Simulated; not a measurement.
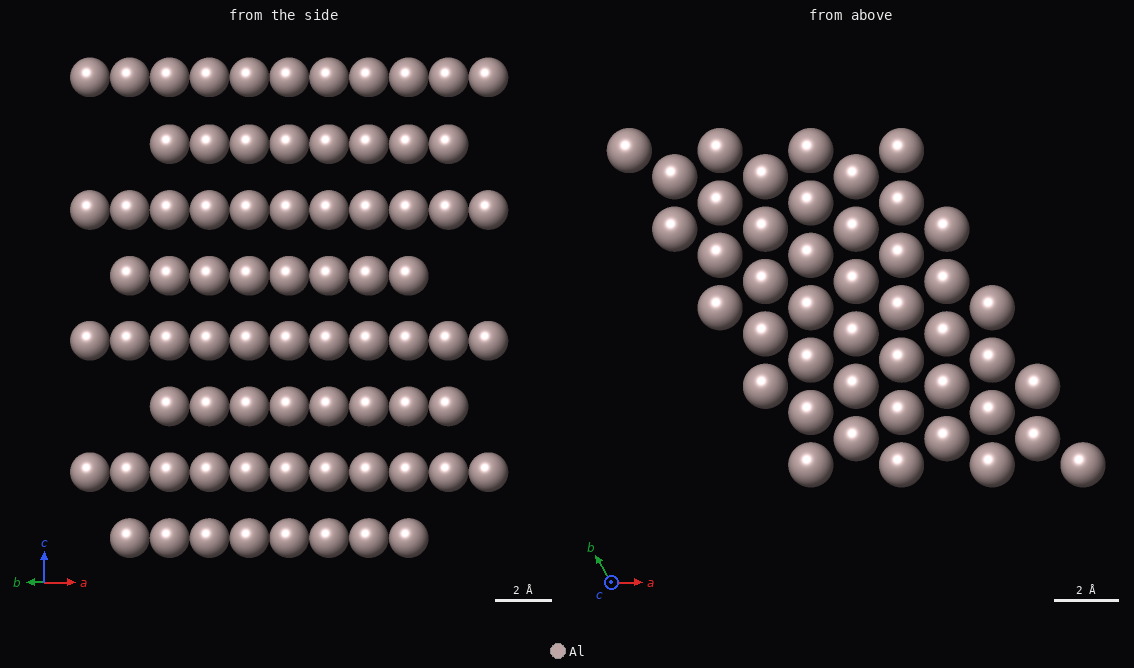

A spheres-only picture of a periodic slab, seen from the side and from above. The surface normal points up in side views; the vacuum is left out. 3×4 cells are drawn in the plane, with atoms at the edges repeated.

The cell holds 8 Al. The slab was cut from bulk Al (P6_3/mmc).

> What is its extent along the surface normal?

About 17 Å from the lowest to the highest atom.

> What is the order of the atomic planes, starting from the top?

Eight planes: Al / Al / Al / Al / Al / Al / Al / Al.

> What is the orientation of the surface?

(0 0 1).

Setup: unnamed code, DFT PBE, scalar-relativistic, plane waves, PAW; a plane-wave cutoff of 420 eV, 12×12×1 k-mesh, Gaussian smearing of 0.1 eV, no spin polarisation.

> How large is the work function at the top and at the bottom?

4.13 eV at the top and 4.17 eV at the bottom.

It goes back to a structure based on an entry of the Materials Project, from which, or from its relaxed cell, a slab was cut. The atoms were relaxed in a fixed cell with the program, DFT PBE, scalar-relativistic, plane waves, PAW.

The PBE relaxation behind this (8 atoms in its input) needed 38 s of wall time on one thread of virtual AMD Turin (Zen 5), with a peak memory of 0.45 GiB. Launch command: `dft run input.yaml --threads 1 --pin off --max-ram 2560MiB --backend cpu --events-out ev --progress --plain --runs-dir out`. The host was shared, so the time is rough. The program was a development build.
